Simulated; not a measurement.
# Single-point calculation, with input and output: TiAl

System: TiAl (Pmmm, 2 atoms in the cell).
Method: DFT PBE, scalar-relativistic, plane waves, PAW, no spin polarisation.

The structure derives from an entry of the Crystallography Open Database. It belongs to a series of runs on one base structure; here: strain +0.0450 x Voigt [0, 1, 0, 0, 0, 0], atoms carried along. Figures and captions count atoms from 1; the log counts them from 0 in places.

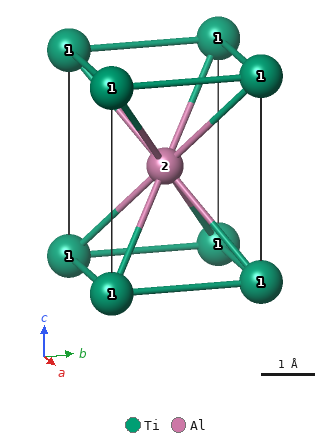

**Figure 1.** The input geometry (ball-and-stick view of the cell of the calculation, seen slightly off an axis; atoms are numbered from 1 in the order of the input). An atom can appear more than once, as a periodic image.

**Summary**

- outcome: converged
- space group (tolerance 0.01 Å): Pmmm (47)
- electrons treated: 15
- free energy: −3037.9459 eV
- Fermi energy: 10.354 eV
- gap on the k-point mesh: none (metallic)
- pressure: −5.07 GPa
- largest force (length of the vector): under 0.001 eV/Å
- hardware: 1 thread of Arm Neoverse V1, 24 GiB of memory available, shared host
- wall time: 15 s
- peak memory: 0.47 GiB

**Input**
```yaml
crystal:
  lattice:
    - [2.8373, 0.0, 0.0]
    - [0.0, 2.9649785, 0.0]
    - [0.0, 0.0, 4.0591]
  atoms:
    - { symbol: Ti, position: [0.0, 0.0, 0.0] }
    - { symbol: Al, position: [0.5, 0.5, 0.5] }
basis:
  ecutwfc: 420
kpoints:
  mp_grid: { grid: [16, 16, 12] }
hamiltonian:
  xc: pbe
scf:
  occupations: { method: gaussian, width: 0.15 }
output:
  forces: true
  stress: true
  eigenvalues: true
  write_density: true
  write_potential: true
  elf: true
  volumetric_format: npy
```

Command:
```bash
dft run input.yaml --threads 1 --pin off --max-ram 2560MiB --backend cpu --events-out ev --progress --plain --runs-dir out
```

**Log**
```
Engine: dft, aarch64-unknown-linux-gnu
Pseudopotentials: kind: paw
Pseudopotential: Ti, paw, valence charge 12, recommended cutoff 420 eV (normal), Ti.paw
Pseudopotential: Al, paw, valence charge 3, recommended cutoff 420 eV (normal), Al.paw
Functional definition: PBE
  parameter kappa = 0.804
  parameter beta = 0.06672455060314922
  exchange = pbe_x(kappa = kappa, mu = beta*pi^2/3)
  correlation = pbe_c(beta = beta)
Crystal: 2 atoms, lattice volume = 34.147 Å³
Basis set: ecut = 420 eV, 669 PW (Γ), exchange–correlation on 40×40×60 points (8 copies of the dense FFT grid, shifted against one another)
Bands: 12, of which v1, the nominal top of the filled ones, is band 8 counted from 1 (7 counted from 0)
Symmetry: 8 space group operations
Space group: Pmmm (ITA 47), of the structure as read, at distance tolerance 3.2e-5 Å
k-points: 567 of 3072
Non-local potential: Ti, projectors of the file, l = 0: 3, l = 1: 2, l = 2: 3, l = 3: 1
Non-local potential: Al, projectors of the file, l = 0: 2, l = 1: 2, l = 2: 1
PAW form: soft (Blöchl's): semilocal exchange-correlation on the pseudo side does not see the compensation charge
PAW one-centre angular grid: Ti, 590 points (default); XC on 64 Gauss nodes
PAW one-centre angular grid: Al, 110 points (default); XC on 64 Gauss nodes
Initial density: superposition of atomic densities (neutral atoms: chi_scale 0, normalization atom), corrected by the library's trained network
Initial wavefunctions: pseudopotential atomic-orbital guess
Functional: x = pbe(κ = 0.804, μ = 0.2195149727645171), c = pbe(β = 0.06672455060314922)
SCF iter   1: F=—  HF=-3037.946109 eV  |F-HF|=—  |Δ(HF+E_count)|=         —  Δρ=3.05e-3  dr2=2.38e-3  ethr=1.77e-3  ⟨swp⟩=5.0  Hψ=34049  notcnv=0
preconditioner: auto → none  [metal: Δε(μ)=0.004 eV  Ē_g=5.055 eV  σ=0.150 eV  W_gap=0.01  n_scr=6 (ndim 8)  ℏωp=16.8 eV  f_vac=0.000  D(μ)=1.88/eV (n_scr^D=20)  sad-step TF]
SCF iter   2: F=—  HF=-3037.945910 eV  |F-HF|=—  |Δ(HF+E_count)|=   1.99e-4  Δρ=1.75e-3  dr2=1.05e-3  ethr=1.59e-5  ⟨swp⟩=1.1  Hψ=11399  notcnv=0
SCF iter   3: F=—  HF=-3037.945863 eV  |F-HF|=—  |Δ(HF+E_count)|=   4.76e-5  Δρ=1.83e-4  dr2=9.76e-6  ethr=6.97e-6  ⟨swp⟩=1.9  Hψ=7841  notcnv=0
SCF iter   4: F=—  HF=-3037.945913 eV  |F-HF|=—  |Δ(HF+E_count)|=   4.98e-5  Δρ=5.77e-5  dr2=1.04e-6  ethr=6.51e-8  ⟨swp⟩=2.5  Hψ=10249  notcnv=0
iter 5 did not close the SCF: its close was put off for the readings that it lacked (scf_convergence_deferred on its scf_iter line)
SCF iter   5: F=-3037.945912 eV  HF=-3037.945912 eV  |F-HF|=9.70e-9  |Δ(HF+E_count)|=   2.05e-7  Δρ=1.34e-5  dr2=2.52e-8  ethr=6.92e-9  ⟨swp⟩=2.7  Hψ=9889  notcnv=0
SCF iter   6: F=-3037.945912 eV  HF=-3037.945912 eV  |F-HF|=2.91e-11  |Δ(HF+E_count)|=   1.58e-8  Δρ=2.36e-6  dr2=1.23e-9  ethr=1.68e-10  ⟨swp⟩=4.3  Hψ=31809  notcnv=0
SCF 1 converged in 6 iterations: F = -3037.945912 eV  dr2 = 1.23e-9
  greatest PAW one-centre occupation: 0.999 electrons in one spin orbital (limit 2), on the Ti atom at site 0 (counted from 0), in its partial waves of l = 0
```

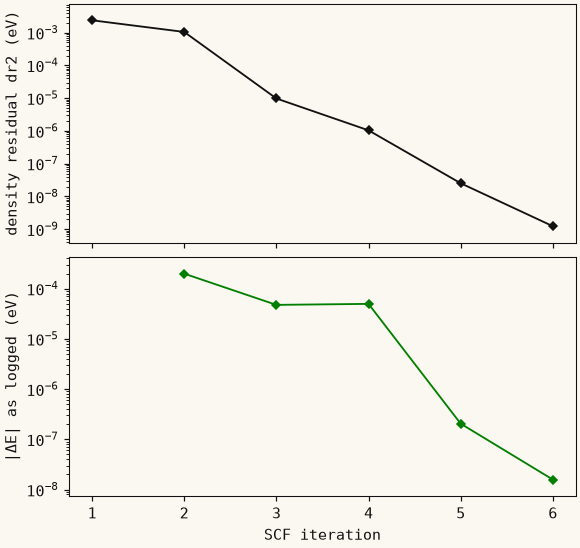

**Figure 2.** Convergence of the self-consistent field: density residual dr2 and size of the energy change against the SCF iteration. The residual falls at every step.

```
SCF converged after 6 iterations
Free energy (F): -3037.945912 eV
Harris-Foulkes:  -3037.945912 eV  (|F-HF|=2.91e-11)
Internal energy: -3037.924632 eV  (E = F + TS)
E sigma→0 (E₀):  -3037.935272 eV
Entropy (-TS):   -0.021280 eV (-10.640 meV/atom)
Fermi energy:    10.354156 eV
--- Per-component energies (eV) ---
  E_band       = -174.960080
  E_kinetic    = 294.430245
  E_local      = -1094.473649  (includes V_loc(G=0)·N_el)
  E_nonlocal   = 18.921355
  E_hartree    = 465.825836
  E_xc         = -136.963005
  E_vxc        = -150.580731  (∫ρ·V_xc dr)
  E_paw        = -1515.274944  (= ΣΔE_a)
  E_vpaw       = -174.908798  (= ΣTr[D̂ρ^β])
  E_aug_tail   = 0.000117  (compensation charges beyond the density's cutoff)
  E_ewald      = -1070.390587
  E_smearing   = -0.021280  (= −TS)
  E_closure    = 0.000000  (closes the sum)
  Σ components = -3037.945912   (vs F -3037.945912, Δ=0.00e0)
--- Forces (eV/Å), atoms counted from 1 ---
  atom   1  Ti    -0.00000000    -0.00000000     0.00000000
  atom   2  Al     0.00000000    -0.00000000     0.00000000
  max |Σ_I F_I| component: 3.20e-31 eV/Å
--- Stress (GPa, compression-positive) ---
       -3.332691       0.000000       0.000000
        0.000000      -8.242419       0.000000
        0.000000       0.000000      -3.638138
  P = ⅓ Tr σ = -5.0711 GPa (-50.711 kbar)
--- Band table (eV; the first three rows and the last of 567) ---
  k-point 0: bands = ["-46.3892", "-22.7726", "-22.4659", "-22.3350", "1.5444", "8.6417", "9.5383", "10.2088", "12.1322", "12.4790", "13.3421", "16.4035"]
  k-point 1: bands = ["-46.3891", "-22.7736", "-22.4659", "-22.3350", "1.6082", "8.3468", "9.5500", "10.3441", "12.0965", "12.4548", "13.3431", "16.6419"]
  k-point 2: bands = ["-46.3890", "-22.7765", "-22.4657", "-22.3349", "1.7958", "7.6828", "9.5823", "10.5844", "12.0036", "12.3904", "13.3460", "17.2844"]
  k-point 566: bands = ["-46.3030", "-22.7386", "-22.7088", "-22.6975", "7.9615", "8.0968", "8.1274", "11.6792", "12.3658", "13.0240", "14.0904", "14.1392"]
```

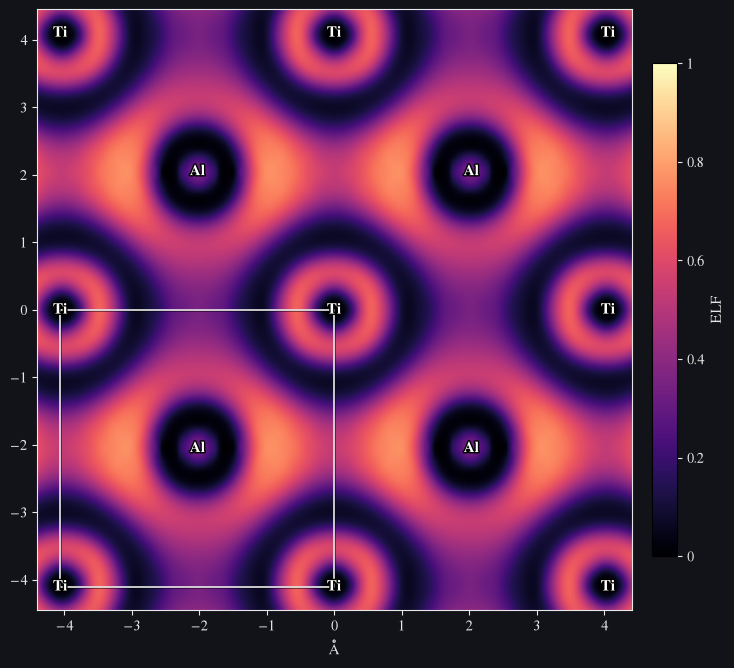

**Figure 3.** ELF on the (110) plane of the conventional cell. The strong features right at Ti lie inside the PAW spheres (semicore, d or f shells) and say nothing about bonding. Core electrons are frozen (PAW), so the fields are smoothed inside the atomic spheres.

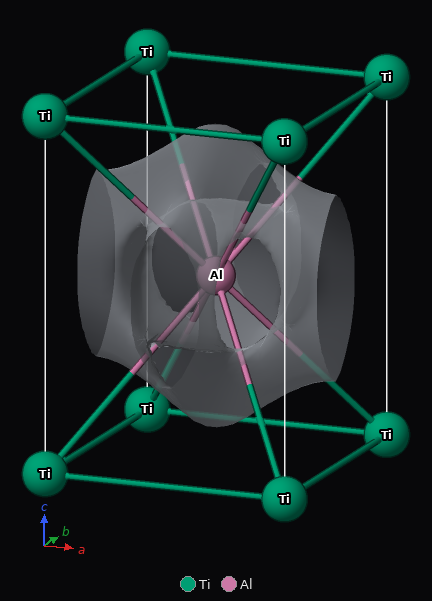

**Figure 4.** Isosurface of the electron localisation function at 0.6 (grey), seen slightly off an axis. Only the valence region is drawn (cores and ρ < 0.01 e/Å³ removed). Sticks mark near contacts. The outline is the cell set on symmetry axes. The ELF exceeds this value in sheets that run through the cell in two directions, counted in one cell of 2 atoms. Along the contacts the grid gives the following. Ti–Ti (2.84 Å): the ELF is about 0.35 at the midpoint, as expected for metallic bonding. Al–Al (2.84 Å): the ELF peaks at about 0.70 between the atoms.
